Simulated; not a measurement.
Consider Ti.

```cif
data_structure
_symmetry_space_group_name_H-M 'P 1'
_symmetry_Int_Tables_number 1
_cell_length_a 2.7284
_cell_length_b 4.0401
_cell_length_c 5.0388
_cell_angle_alpha 90.000
_cell_angle_beta 90.000
_cell_angle_gamma 90.000
_cell_volume 55.54
loop_
_atom_site_label
_atom_site_type_symbol
_atom_site_fract_x
_atom_site_fract_y
_atom_site_fract_z
_atom_site_occupancy
Ti1 Ti 0.50000 0.50000 0.00000 1
Ti2 Ti 0.00000 0.50000 0.50000 1
Ti3 Ti 0.50000 0.00000 0.50000 1
Ti4 Ti 0.00000 0.00000 0.00000 1
```

Space group Fmmm; changed on purpose from its base cell (engineering shear strain xy -0.2200, normal strain along z -0.1500); computed pressure about 25 GPa in this cell; computed without spin polarisation; PAW files of the earlier set (soft_1).

Level of theory: DFT PBEsol, scalar-relativistic, plane waves, PAW.

Question: What can the converged valence pseudo-density and electron localisation function tell about the bonding?

Answer: Ti–Ti (2.44 Å): ρ is about 0.35 e/Å³ halfway; the ELF is about 0.15 at the midpoint (no localised pair shows between them).

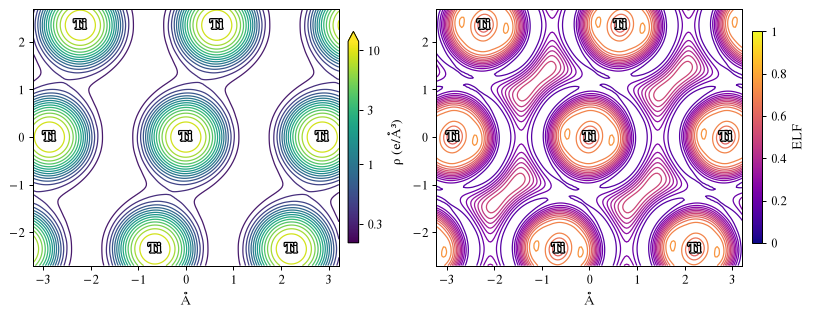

Computed valence pseudo-density and electron localisation function on the (111) plane of the conventional cell, in this order. 

The PBEsol single point behind this took 32 s on one thread of Arm Neoverse N1, with a peak memory of 0.49 GiB. Command: `dft run input.yaml --threads 1 --pin off --max-ram 2048MiB --backend cpu --events-out ev --progress --plain --runs-dir out`. The host was shared with other jobs. The program was a development build.
